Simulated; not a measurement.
**W2N3: density, localisation and related maps**

Input file:

```
crystal:
  lattice:
    - [2.9193980729, 0.0, 0.0]
    - [-1.4596990364, 2.5282728948, 0.0]
    - [0.0, 0.0, 15.835401]
  atoms:
    - { symbol: W, position: [0.66666667, 0.33333333, 0.157163] }
    - { symbol: W, position: [0.33333333, 0.66666667, 0.842837] }
    - { symbol: W, position: [0.33333333, 0.66666667, 0.657163] }
    - { symbol: W, position: [0.66666667, 0.33333333, 0.342837] }
    - { symbol: "N", position: [0.66666667, 0.33333333, 0.913525] }
    - { symbol: "N", position: [0.33333333, 0.66666667, 0.086475] }
    - { symbol: "N", position: [0.33333333, 0.66666667, 0.413525] }
    - { symbol: "N", position: [0.66666667, 0.33333333, 0.586475] }
    - { symbol: "N", position: [0.66666667, 0.33333333, 0.75] }
    - { symbol: "N", position: [0.33333333, 0.66666667, 0.25] }
basis:
  ecutwfc: 420
kpoints:
  mp_grid: { grid: [12, 12, 4] }
hamiltonian:
  xc: pbe
  dispersion: d3bj
scf:
  occupations: { method: gaussian, width: 0.1 }
output:
  forces: true
  stress: true
  eigenvalues: true
  write_density: true
  write_potential: true
  elf: true
  volumetric_format: npy
relax:
  adjacent_minimum: "off"
  f_tol: 0.005
  max_steps: 80
  cell: { stress_tol: 0.05 }
```

Command:

```sh
dft run input.yaml --threads 2 --pin off --max-ram 5120MiB --backend cpu --events-out ev --progress --plain --runs-dir out
```

Below, planes, directions and counts refer to the conventional cell (a = 2.89 Å, b = 2.89 Å, c = 15.30 Å, α = 90.00°, β = 90.00°, γ = 120.00°).

The fields are those of the run's last geometry, not of the input's.

Space group P6₃/mmc; a structure from a database of computed crystals, not necessarily the ambient phase.

Method: DFT PBE+D3(BJ), scalar-relativistic, plane waves, PAW.

In a PAW calculation such maps are meaningful between the atoms, not at the nuclei.

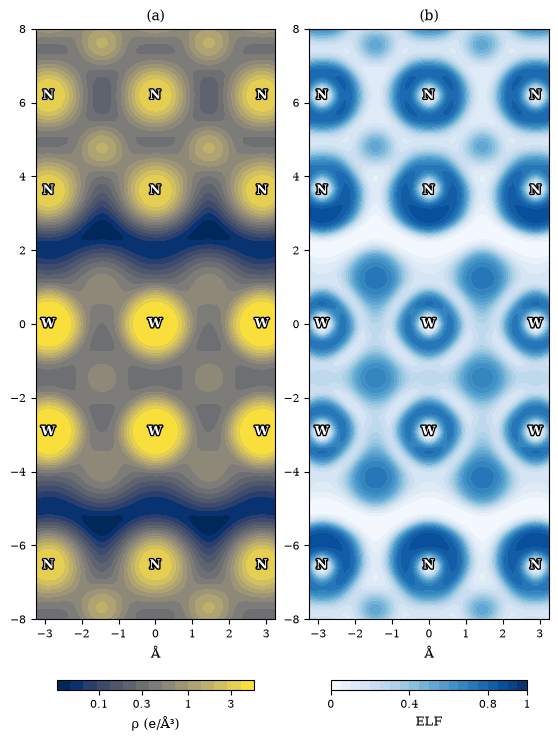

Figure 1. (a) valence electron density; (b) electron localisation function on the (100) plane of the conventional cell.

Interpret the plot.

- Atoms in the plane: W and N.
- Atoms just off the plane (W, 0.8 Å away and N, 0.8 Å away) can leave unmarked features too.
- W–W (2.89 Å): ρ at the midpoint is about 0.35 e/Å³; the ELF is about 0.30 at the midpoint: no shared electron pair shows on this line.
- Between the atoms the lowest density in this plane is 0.03 e/Å³.
- The features right at W lie inside the PAW spheres, where the map follows smoothed inner orbitals and isn't to be read closely.

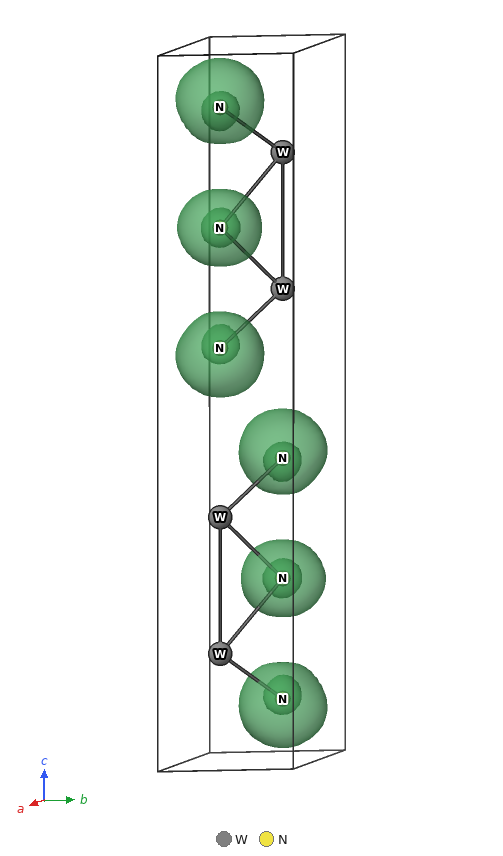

Figure 2. Isosurface of the ELF at 0.65 (green), seen slightly off an axis. Only the valence region is drawn (cores and ρ < 0.01 e/Å³ removed). Sticks mark near contacts.

Identify the bonds, lone pairs and shells in this picture.

The surface consists of six regions wrapped around N (the valence shell of each), counted in one cell of 10 atoms. Any copies at cell faces, edges or corners count once.


W–N (2.01 Å): the ELF peaks at about 0.80 in the valence shell of N, 0.6 Å from its nucleus, and is about 0.35 at the midpoint.

Does the calculation make it a metal, or give it a gap?

It has no gap at the Fermi level in this calculation; for some compounds with open d or f shells that is a failure of the functional, or of the magnetic order tried, and not a property.

Run time: a run of the PBE+D3(BJ) cell relaxation behind this (10 atoms in its input) needed 6.7 min (wall time) on 2 threads of Intel Xeon at 2.5 GHz (Skylake/Cascade Lake), with a peak memory of 0.61 GiB. The host was shared, and the program was a development build.
